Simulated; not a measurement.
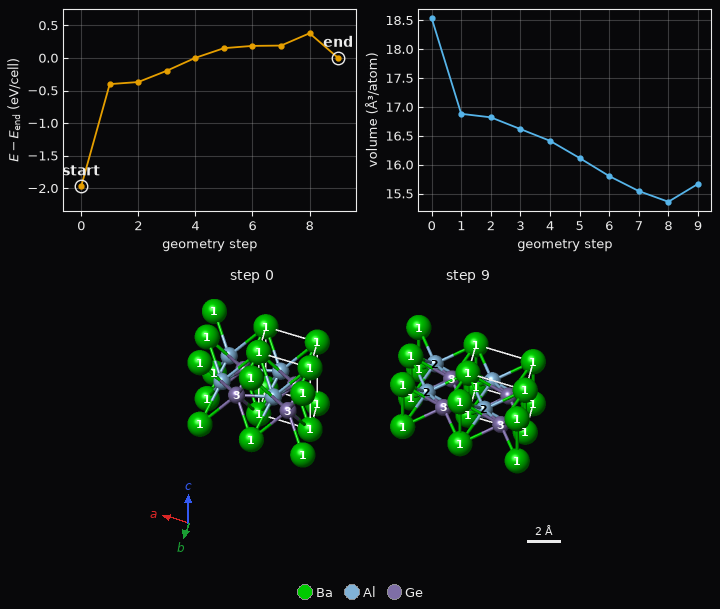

First and last geometry of a relaxation of crystalline BaAlGe (set up in P-6m2), with the history of the run. A ball-and-stick model of the cell of the calculation, repeated 2 × 2 × 1 with one cell outlined, seen from a free direction.

Case: relaxed at 60 GPa.

Level of theory: DFT PBE, scalar-relativistic, plane waves, PAW. Set-up: plane-wave cutoff 420 eV; k-point mesh 12 × 12 × 10; occupations gaussian; smearing width 0.1 eV; target pressure 60 GPa; no spin polarisation; cell and atoms relaxed; force threshold 0.008 eV/Å; at most 50 steps.

Question: What do the curves and the structures tell?

Answer: The run was cut off at its time limit before it had confirmed the relaxation, so the last structure need not be the relaxed one. The energy rises by 1.973 eV per cell of the calculation in 9 geometry steps. With the target pressure of 60 GPa, the enthalpy E + pV changes by −1.255 eV per cell of the calculation. All forces vanish by symmetry, so only the cell relaxes. The pressure goes from 42.87 to 59.00 GPa. The atoms keep their places relative to the cell (all moves are under 0.005 Å). The drawn cell changes as follows: a = b 3.939 → 4.386 Å (+11.3 %), c 4.140 → 2.822 Å (−31.8 %); the volume changes by −15.5 %. Some distances before and after: Ba1–Ba1 4.140 → 2.822 Å, Al2–Ge3 2.274 → 2.532 Å, Ba1–Ge3 3.075 → 2.899 Å, Ba1–Al2 3.075 → 2.899 Å. The space group stays P-6m2 (No. 187).

Run time: the run behind this (3 atoms in its input) was stopped at its time limit after 3.3 min of wall time on one thread (processor not recorded). The program was a development build.
